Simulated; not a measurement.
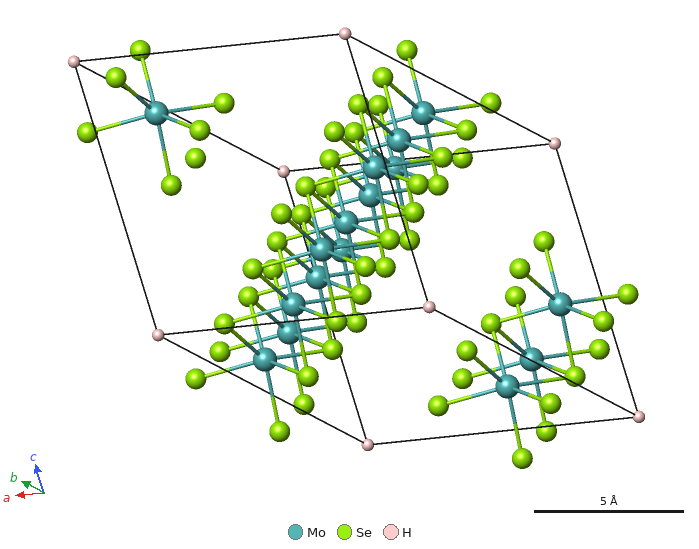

Crystal structure, ball-and-stick style, seen from a general direction. Lines trace the edges of the simulation cell. Some neighbours outside the box are added. Cell: a = 10.197 Å, b = 10.197 Å, c = 10.197 Å, α = 71.91°, β = 71.91°, γ = 71.91°.

The stoichiometry is Mo13HSe26. Its symmetry is the lowest possible, P1. In the cell are 13 Mo, 1 H, 26 Se, which makes 1 formula unit. Each Mo has six Se in a trigonal prismatic arrangement at about 2.5 Å. Each Se is bonded to three Mo in a trigonal pyramidal arrangement at about 2.5 Å. Some metal-metal contacts may not be counted. The contacts within bonding distance build MoSe2 layers parallel to (111); H atoms stand without bonds in the drawing.

The structure was taken from a structure listed in the Materials Project, repeated into a supercell with a point defect put in. Earlier steps of the study, as a rule a relaxation of our own, may have changed the cell and positions, so they can lie some per cent off the listed ones. It was set up as input for a calculation with the program.

Cost: the PBE relaxation behind this (40 atoms in its input) was stopped at its time limit after 81 min of wall time on 4 threads of Intel Xeon at 2.5 GHz (Skylake/Cascade Lake), with a peak memory of 6.5 GiB. The host was shared, and the program was a development build.
